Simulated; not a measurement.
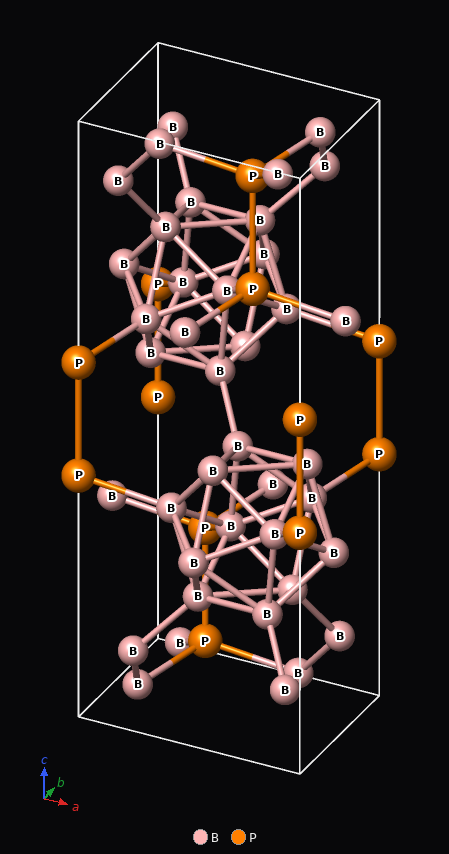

Structure drawing (ball-and-stick), viewed slightly off an axis. Lines trace the edges of the conventional unit cell.

B6P, space group R-3m (No. 166), a = 5.980 Å, b = 5.980 Å, c = 11.830 Å, α = 90.00°, β = 90.00°, γ = 120.00°. The cell started as a structure listed in the Materials Project. Earlier steps of the study may have refined or changed the cell and positions. It was the input of a calculation with the program.

This one geometry was computed with an electronic-structure code (DFT, plane waves, PAW) at four levels of theory: HSE06, PBE0, PBE and r2SCAN. It was relaxed beforehand with r2SCAN.

Which level gives the highest pressure at this volume, and what does that say about its equilibrium volume?

Highest: PBE (1.4 GPa), which points to the largest equilibrium volume. Lowest, with the smallest volume: HSE06 (-1.6 GPa) and PBE0 (-1.7 GPa). Levels within 0.5 GPa of each other can't be told apart.

How does the band gap change with the level of theory?

PBE: a gap of 2.49 eV, indirect; r2SCAN: a gap of 2.67 eV, indirect; HSE06: a gap of 3.22 eV, indirect; PBE0: a gap of 3.91 eV, indirect.

Collect the results in a table.

| level | cutoff (eV) | k-mesh of the run's cell | gap (eV) | pressure (GPa) |
| --- | --- | --- | --- | --- |
| HSE06 | 420 | 4×4×4 | 3.22 | -1.6 |
| PBE0 | 420 | 4×4×4 | 3.91 | -1.7 |
| PBE | 420 | 6×6×6 | 2.49 | 1.4 |
| r2SCAN | 500 | 6×6×6 | 2.67 | 0.0 |

Gaps are taken on the k-mesh, the band path or extra points of each run.

Wall-clock times with 14 atoms in the input: PBE band structure, 19 s; r2SCAN single point, 20 s; PBE0 single point, 44 s; HSE06 single point, 70 s. They ran on one NVIDIA H100 GPU, with 2 threads of AMD EPYC 7R13 (Zen 3). This isn't a like-for-like benchmark. The hosts were shared, and the program was a development build.
